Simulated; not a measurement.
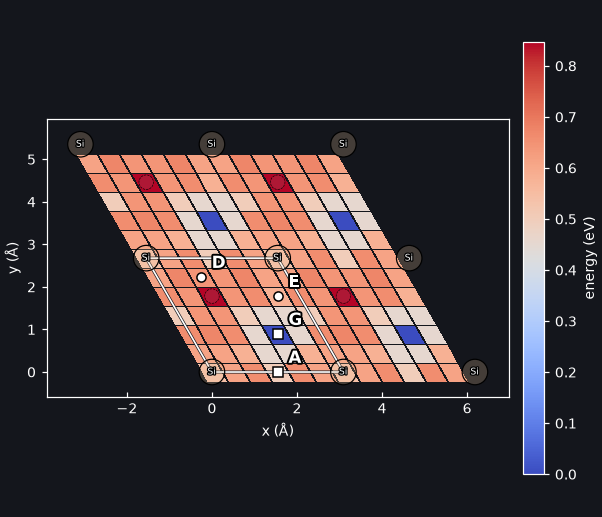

N on a SiC(001) slab cut from the P6_3mc phase, its upper half relaxed before the scan (32 atoms of substrate and one adsorbate in a 2 × 2 cell). N is moved over the surface cell; relaxed at each place: the height of the adsorbate's atoms; substrate rigid; the origin of the map has the adsorbate above Si29. Places are given modulo a cell vector. The map is drawn in real space over the plane of the surface. The grid has 6 × 6 points; 10 points were computed and 26 follow by symmetry. Places are given in fractions of the 1 × 1 surface cell. Energies are in eV, from the lowest grid point. Energies and slopes of some neighbouring points disagree (a jump in structure or state, or too coarse a mesh). The magnetic moment jumps between some neighbouring points. All numbers below come from DFT PBE, scalar-relativistic, plane waves, PAW. Settings: cutoff 420 eV, k-mesh 6×6×1, gaussian smearing 0.05 eV, spin-polarised.

Drawn: one coloured cell a grid point, labelled circles for the atoms of the top layer and small ones for the second layer, the outline of one cell of the 2 × 2 shown, lettered points.

Question: Is E the lowest point of the computed grid?

Answer: No. E lies 0.58 eV above the lowest grid point, which is at a threefold hollow, (4/6, 2/6) of the cell vectors.

Question: Rank the lettered points by energy, lowest first.

Answer: G (0.00 eV), A (0.50 eV), E (0.58 eV), D (0.64 eV).

PAW datasets: the set soft_1.

Cost: a run of the calculation behind this (33 atoms in its input) needed 17 min on 4 threads of AMD EPYC 9R45 (Zen 5). Command: `dft run input.yaml --threads 4 --pin off --max-ram 12288MiB --backend cpu --events-out ev --progress --plain --runs-dir out`. The host was shared with other jobs. The program was a development build.
